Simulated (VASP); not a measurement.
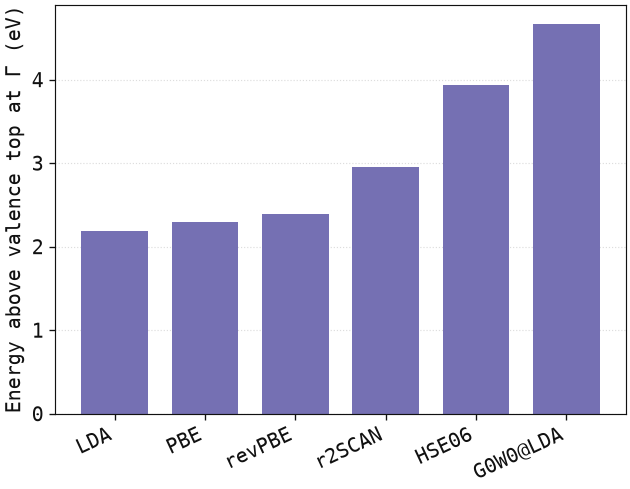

Lowest conduction level at Γ, counted from the valence-band top at Γ, by several methods on one cell of Al2O3, space group P-3m1 (No. 164), 5 atoms in the cell; a = 3.017 Å, c = 7.575 Å (hexagonal axes). All runs are without spin-orbit coupling and carry no moments.

How do the methods rank at Γ?

Answer. From low to high: LDA 2.19, PBE 2.29, revPBE 2.39, r2SCAN 2.95, HSE06 3.93, G0W0@LDA 4.66 eV.

| method | program | Γ (eV) |
| --- | --- | --- |
| LDA | VASP | 2.19 |
| PBE | VASP | 2.29 |
| revPBE | VASP | 2.39 |
| r2SCAN | VASP | 2.95 |
| HSE06 | VASP | 3.93 |
| G0W0@LDA | VASP | 4.66 |

Settings. LDA: VASP PAW LDA potentials, release 64 (Al, O), 10×10×4 k mesh, 520 eV cutoff, Gaussian smearing of 0.02 eV (VASP 6.6.1). PBE: VASP PAW PBE potentials, release 64 (Al, O), 10×10×4 k mesh, 520 eV cutoff, Fermi-Dirac smearing of 0.05 eV (VASP 6.6.1). revPBE: VASP PAW PBE potentials, release 64 (Al, O), 7×7×3 k mesh, 520 eV cutoff, Fermi-Dirac smearing of 0.05 eV (VASP 6.6.1). r2SCAN: VASP PAW PBE potentials, release 64 (Al, O), 7×7×3 k mesh, 520 eV cutoff, Fermi-Dirac smearing of 0.05 eV (VASP). HSE06: VASP PAW PBE potentials, release 64 (Al, O), 6×6×2 k mesh, 520 eV cutoff, Gaussian smearing of 0.02 eV (VASP 6.6.1). G0W0@LDA: LDA, VASP PAW LDA potentials, release 64 (Al_GW, O_GW), 6×6×2 k mesh, 500 eV cutoff, Gaussian smearing of 0.01 eV (VASP), G0W0 with GW iterations 1, cutoff of the response function 150 eV, frequency points 50 and empty bands 249.

These are six of the 16 methods that were run on this cell. The usual form of Al2O3 is corundum. LDA, GGA and most meta-GGA functionals understate gaps. revPBE, r2SCAN and HSE06: the PAW data sets were made with another functional. HSE06: the k mesh is thin for exact exchange. G0W0@LDA: bands, screening cutoff and mesh are small and nothing is extrapolated, so the quasiparticle values aren't converged. The GW values are at finite bands, cutoffs and mesh, short of the basis limit.

Time and hardware: 6 timed runs behind this (inputs of 5 atoms) needed 67 s to 14 min of wall time each (median 2.5 min), on 1 to 4 MPI ranks of various AMD EPYC and Intel Xeon processors. For example: revPBE band structure, 67 s on one MPI rank; PBE single point, 73 s on one MPI rank; r2SCAN band structure, 3.2 min on one MPI rank; HSE06 band structure, 14 min on 4 MPI ranks. Launch command of the longest: `mpirun -np 4 vasp_std > vasp.out`. The times give a sense of scale, and aren't a controlled comparison. The hosts were shared with other jobs, which can slow a run.
